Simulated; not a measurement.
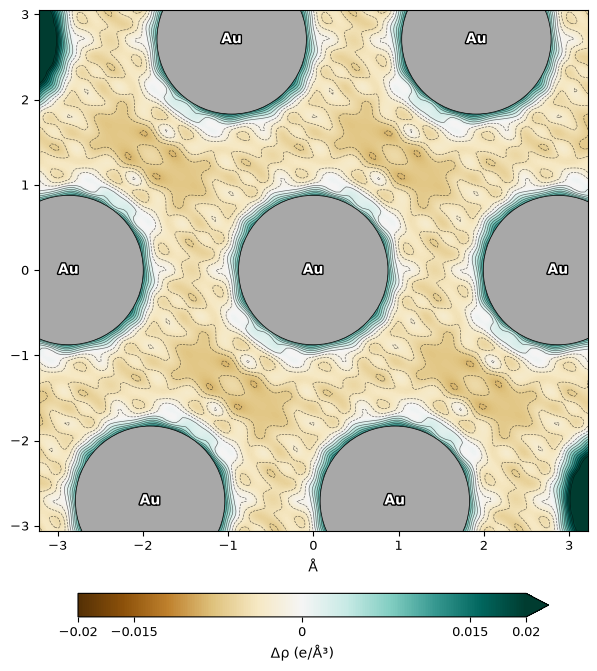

Au. Difference of the valence pseudo-densities of two functionals at the same geometry, on the (001) plane of the calculation cell: one of PBEsol and r2SCAN less the other.

Space group Im-3m; a cell that goes back to a database of computed crystals (as listed there, or changed since), not necessarily the ambient phase; computed without spin polarisation.

Both computed with an electronic-structure code (plane waves, PAW), on the same k-point mesh. Grey discs cover the atomic cores.

Which was subtracted from which, and what does the map show?

Answer. It is r2SCAN less PBEsol. Against PBEsol, r2SCAN gives less density in the space between the atoms (−0.007 e/Å³ on average) and a change of −0.006 e/Å³ at the midpoint of Au–Au.

Wall-clock times: PBEsol single point, 11 s; r2SCAN single point, 25 s. They ran on one thread of Intel Xeon at 2.5 GHz (Skylake/Cascade Lake). This isn't a like-for-like benchmark. The hosts were shared, and the program was a development build.
